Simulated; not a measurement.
AlGaN2

The calculation's input:

```
crystal:
  lattice:
    - [3.004066792, 0.0, 0.0]
    - [0.0, 3.004066792, 0.0]
    - [0.0, 0.0, 4.2233412215]
  atoms:
    - { symbol: Al, position: [0.5, 0.5, 0.5] }
    - { symbol: Ga, position: [0.0, 0.0, 0.0] }
    - { symbol: "N", position: [0.5, 0.0, 0.7381590536] }
    - { symbol: "N", position: [0.0, 0.5, 0.2618409464] }
basis:
  ecutwfc: 420
kpoints:
  mp_grid: { grid: [8, 8, 6] }
hamiltonian:
  xc: pbe
scf:
  occupations: { method: gaussian, width: 0.02 }
output:
  forces: true
  stress: true
  eigenvalues: true
  write_density: true
  write_potential: true
  elf: true
  volumetric_format: npy
relax:
  adjacent_minimum: "off"
  f_tol: 0.008
  max_steps: 50
  cell: { stress_tol: 0.08, p_target: 40.0 }
```

Run with:

```sh
dft run input.yaml --threads 1 --pin off --max-ram 2560MiB --backend cpu --events-out ev --progress --plain --runs-dir out
```

Below, planes, directions and counts refer to the conventional cell (a = 3.01 Å, b = 3.01 Å, c = 4.22 Å, α = 90.00°, β = 90.00°, γ = 90.00°).

The fields are those of the relaxed geometry.

Space group P-4m2; a structure from a database of computed crystals, not necessarily the ambient phase; computed pressure about 40 GPa in this cell.

Method: DFT PBE, scalar-relativistic, plane waves, PAW.

**Predict the valence pseudo-density and electron localisation function between the atoms.**

Ga–N (1.87 Å): the density is about 0.86 e/Å³ at the midpoint; the ELF peaks at about 0.85 in the valence shell of N, 0.7 Å from its nucleus, and is about 0.45 at the midpoint.

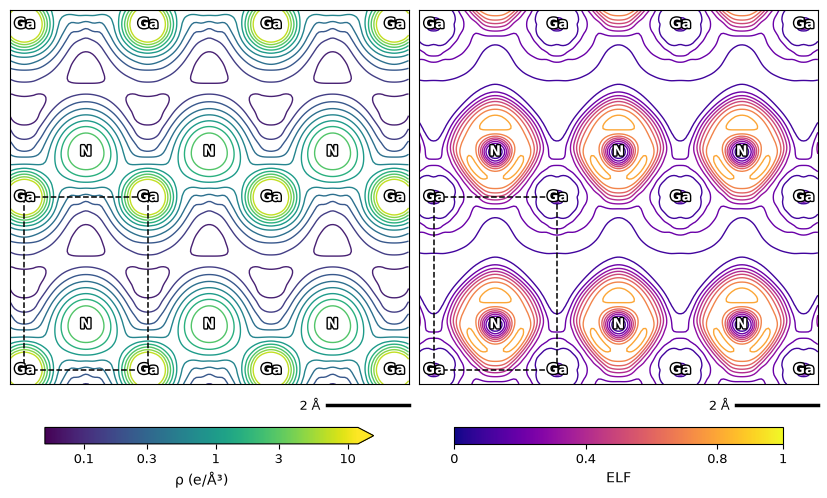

Computed valence pseudo-density and electron localisation function on the (100) plane of the conventional cell, in this order. 

Core electrons are frozen (PAW), and the valence fields are smoothed inside the atomic spheres.

The run behind this (4 atoms in its input) needed 32 s on one thread of Arm Neoverse V1, with a peak memory of 0.35 GiB. The host was shared, and the program was a development build.
